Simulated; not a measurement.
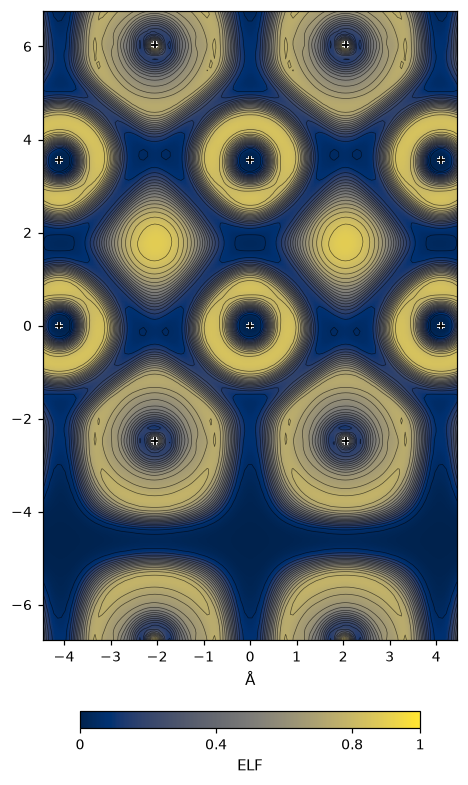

The electron localisation function on a plane through atoms (crosses mark nuclei in the plane).

All numbers below come from DFT PBEsol, scalar-relativistic, plane waves, PAW.

Candidates:
A. LaCI, a = 8.22 Å, b = 8.58 Å, c = 10.87 Å, α = 93.16°, β = 90.00°, γ = 118.62°. Space group C2/m; a structure from a database of computed crystals, not necessarily the ambient phase.
B. Si16C15N (cell charge +1, with a compensating background) (cell with a defect), a = 7.55 Å, b = 7.55 Å, c = 7.55 Å, α = 109.47°, β = 109.47°, γ = 109.47°. 
C. Si16PC15 (cell with a defect), a = 7.55 Å, b = 7.55 Å, c = 7.55 Å, α = 109.47°, β = 109.47°, γ = 109.47°. Spin-polarised.

Q: Which candidate gave the map?

A: Candidate A: LaCI on the (011̄) plane of the calculation cell, which holds I and La. La–I (3.23 Å): the ELF peaks at about 0.75 in the valence shell of I, 1.3 Å from its nucleus, and drops to about 0.20 between the two atoms (no localised pair shows between them).

Wall-clock times: PBEsol relaxation (2 runs, 32 atoms), 3.3 to 15 s each on 8 threads of AMD EPYC 7B13 (Zen 3); PBEsol single point (24 atoms), 16 s on 8 threads of Arm Neoverse V1. Each time covers all that its run computed. The hosts were shared, so the times are rough. The program was a development build.
